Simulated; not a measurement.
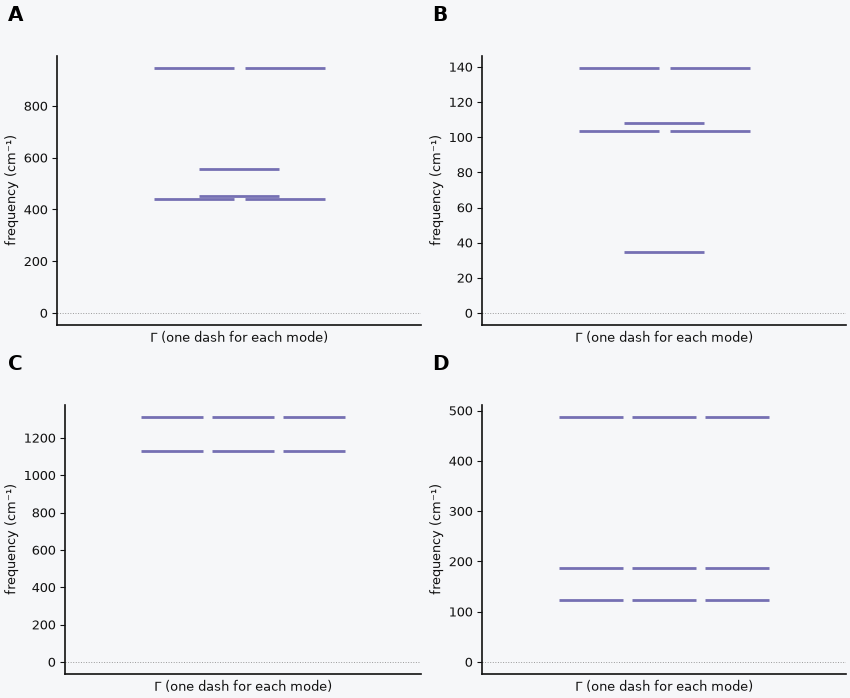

Each panel shows the zone-centre optical phonon frequencies (the three acoustic modes are left out) for one of these solids: CrB₂, P6/mmm (No. 191), 7.2 Å³/atom; NaHg₂, P6/mmm (No. 191), 21.9 Å³/atom; NbH₂, Fm-3m (No. 225), 7.6 Å³/atom; ScF₃, Pm-3m (No. 221), 15.7 Å³/atom.

Method: harmonic phonon frequencies at the zone centre with atoms at rest in the given cell, without the long-range term of polar modes, the three translations left out, imaginary frequencies are negative; plane waves with PAW datasets, Γ-centred k mesh. Level: LDA, no spin polarisation.

Match the panels to the solids.

A is CrB₂ (modes from 441.3 to 947.6 cm⁻¹); B is NaHg₂ (modes from 34.5 to 139.5 cm⁻¹); C is NbH₂ (modes from 1131.9 to 1313.0 cm⁻¹); D is ScF₃ (modes from 124.1 to 487.7 cm⁻¹).

For CrB₂, limits of the calculation: metal sensitive to the k mesh; no spin polarisation, a magnetic state may lie lower.

For NaHg₂, limits of the calculation: metal sensitive to the k mesh.

For NbH₂, limits of the calculation: metal sensitive to the k mesh.

Run times: 4 timed runs behind this (LDA phonon) took 25 s to 5 min of wall time each, on one thread of Arm Neoverse N1 or Arm Neoverse V1. Launch command: `dft run input.yaml --threads 1 --pin off --max-ram 3072MiB --backend cpu --events-out ev --progress --plain --runs-dir out`. The hosts were shared with other jobs. The program was a development build.
